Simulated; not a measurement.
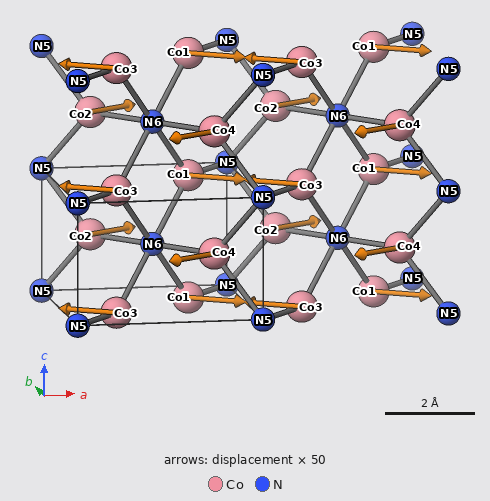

This is a relaxation of solid Co2N (set up in Pnnm). The starting structure is drawn; orange arrows show the displacements (the part carried along by the change of the cell is left out), magnified 50 times.

The picture is a ball-and-stick view of the cell of the calculation, repeated 2 × 1 × 2 with one cell outlined, seen slightly off an axis.

Case: volume × 0.97, shape and atoms relaxed.

Level of theory: DFT PBE, scalar-relativistic, plane waves, PAW. (plane-wave cutoff 420 eV; k-point mesh 8 × 8 × 12; occupations gaussian; smearing width 0.1 eV; no spin polarisation; cell relaxed at fixed volume; force threshold 0.01 eV/Å; at most 30 steps)

**Which element moves most?**

Cobalt: up to 0.029 Å, against 0.000 Å for nitrogen.

**What did the optimiser do to the structure, and how much energy did it gain?**

After 3 accepted moves (4 points after the start) the energy has fallen by 0.8 meV per atom. Largest force component: 0.085 eV/Å at the start, 0.002 eV/Å at the end. Pressure: 8.93 GPa at the start and 8.05 GPa at the end. At 1 point the geometry stayed and the basis and grid were re-selected for the new cell (energy shift of less than 0.05 meV per atom at most each time). The largest moves relative to the cell, 0.029 Å, are those of Co1, Co2, Co3 and Co4. Co3 goes along [−3 2 0]. N stays in place. The drawn cell changes at constant volume: a 4.243 → 4.224 Å (−0.5 %), b 4.492 → 4.512 Å (+0.4 %), c 2.798 → 2.799 Å (0.0 %). Some distances before and after: Co1–Co3 2.507 → 2.521 Å, Co1–N6 1.878 → 1.883 Å. The space group stays Pnnm (No. 58).

Time and hardware: the PBE fixed-volume relaxation behind this (6 atoms in its input) took 2.1 min of wall time on one thread (processor not recorded). The program was a development build.
